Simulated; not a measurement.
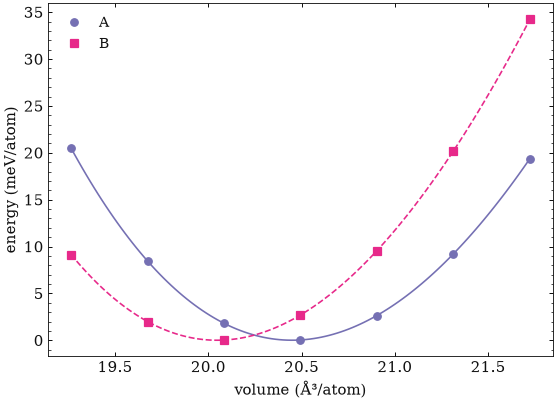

The figure compares two calculations of the energy against volume, each curve from its own zero. The first is for AlP, space group P6_3mc (No. 186).

The cell holds 4 atoms.

Method: all-electron LAPW DFT, no spin polarisation; energies at scaled volumes of the given cell, shape and fractions fixed, counted from the fit's minimum, third-order Birch-Murnaghan fit. Level: LDA.

```csv
setting,value
k mesh,8×8×4
occupations,Fermi–Dirac
smearing width,0.05 eV
potentials,"all electron LAPW, scalar relativistic"
program settings,basis error eV/atom 0.002
```

In the second, the level changes from LDA to PBEsol.

Which of A and B is the second calculation, and what did the change do?

Answer. A. The equilibrium volume rises from 20.05 to 20.45 Å³/atom (+2.0 %) and the bulk modulus falls from 89.7 to 86.5 GPa (−3.6 %).

For both, limits of the calculation: shape and atomic fractions are frozen while scaling, which makes layered, chain and framework solids too stiff.

V0 and the bulk modulus come from third-order Birch–Murnaghan fits.

Wall-clock times with 4 atoms in the input: LDA equation of state, 6.3 min; PBEsol equation of state, 6.5 min. They ran on 2 threads of Intel Xeon at 2.5 GHz (Skylake/Cascade Lake). This isn't a like-for-like benchmark. The hosts were shared, so the times are rough. The program was a development build.
